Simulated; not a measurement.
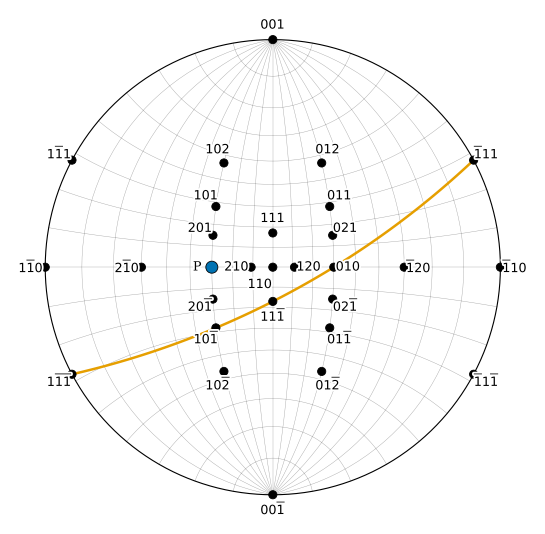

For GaN, a calculation's input that goes back to an entry of the Crystallography Open Database (an earlier step may have relaxed or displaced it): stereographic projection of plane normals (upper hemisphere) centred on (1 1 0). Geometry calculated from the standardised cell; symmetry tolerance 0.002 Å.

a = 3.180 Å, b = 3.180 Å, c = 5.166 Å, α = 90.00°, β = 90.00°, γ = 120.00°.

### Index the pole marked P.

P is (1 0 0), in four indices (1 0 −1 0), 30.0° from the centre.

### Which zone does the coloured great circle trace?

The zone [1 0 1]: its poles satisfy h + l = 0.

### What is the angle between the normals of (1 −1 −1) and (0 2 −1), and what are their d_hkl = 1/|g|?

107.8°; d = 2.430 Å and 1.331 Å.

The PBE single point behind this (16 atoms in its input) took 3.5 s (wall time) on 4 threads of Arm Neoverse N1. The host was shared, so the time is rough. The program was a development build.
